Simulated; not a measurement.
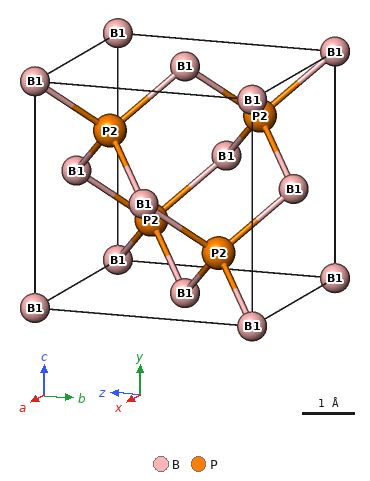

Solid BP (F-43m): the cell is strained equally along x and y and separately along z, with the atoms kept at their fractional coordinates. x, y and z are the Cartesian axes of the input. The picture shows the reference cell. A ball-and-stick model of the conventional cell (4 times the calculation's cell), seen slightly off an axis. Lengths and directions refer to the drawn axes.

Method: DFT PBE, scalar-relativistic, plane waves, PAW. Settings: plane-wave cutoff 420 eV; k-point mesh 10 × 10 × 10; occupations gaussian; smearing width 0.05 eV; no spin polarisation. Energies (free energies at the smearing named) are counted from the cell as listed in its source, which wasn't relaxed.

```
B P
1.0
     0.00000    2.26900    2.26900
     2.26900    0.00000    2.26900
     2.26900    2.26900    0.00000
B P
1 1
Cartesian
  0.0000 0.0000 0.0000
  3.4035 3.4035 3.4035
```

**Predict the energy profile on a grid with rows −0.080, −0.040, 0.000, 0.040, 0.080 and columns −0.080, −0.040, 0.000, 0.040, 0.080 (strain along x and y; strain along z).**

Rows: strain along x and y; columns: strain along z; values in meV/atom.

|  | −0.080 | −0.040 | 0.000 | 0.040 | 0.080 |
| --- | --- | --- | --- | --- | --- |
| −0.080 | 456 | 321 | 245 | 222 | 246 |
| −0.040 | 205 | 107 | 60 | 59 | 100 |
| 0.000 | 91 | 24 | 0 | 16 | 69 |
| 0.040 | 87 | 44 | 39 | 68 | 129 |
| 0.080 | 167 | 144 | 153 | 192 | 259 |

In pairs of (strain along x and y; strain along z): the lowest computed point lies at (0.000, 0.000) (0 meV/atom), the highest at (−0.080, −0.080) (456 meV/atom). The valley is tilted: raising the in-plane strain is made harder by raising the strain along z. Over the ranges scanned the energy rises more along the first axis, the in-plane strain. The pressure runs from −23.4 GPa at (0.080, 0.080) to 67.1 GPa at (−0.080, −0.080). The band gap on the mesh, 1.24 eV in the reference, closes at 5 of the 25 computed points.

As a map, interpolated between the computed points (dots):

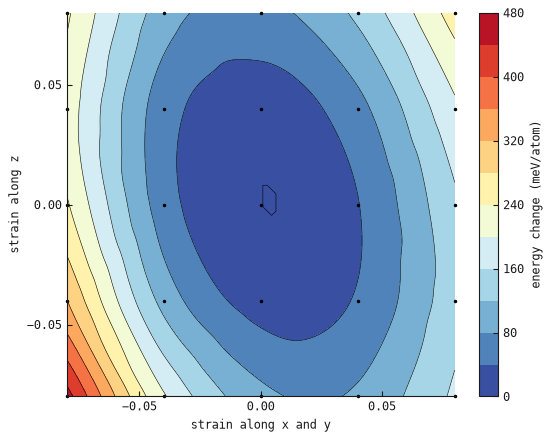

Timing: 25 of the runs behind this (PBE single point; inputs of 2 atoms) needed 1.5 to 6.3 s of wall time each (median 4.3 s), on one thread of Arm Neoverse V2 or Intel Xeon at 2.5 GHz (Skylake/Cascade Lake). Launch command: `dft run input.yaml --threads 1 --pin off --max-ram 2560MiB --backend cpu --events-out ev --progress --plain --runs-dir out`. The hosts were shared with other jobs. The program was a development build.
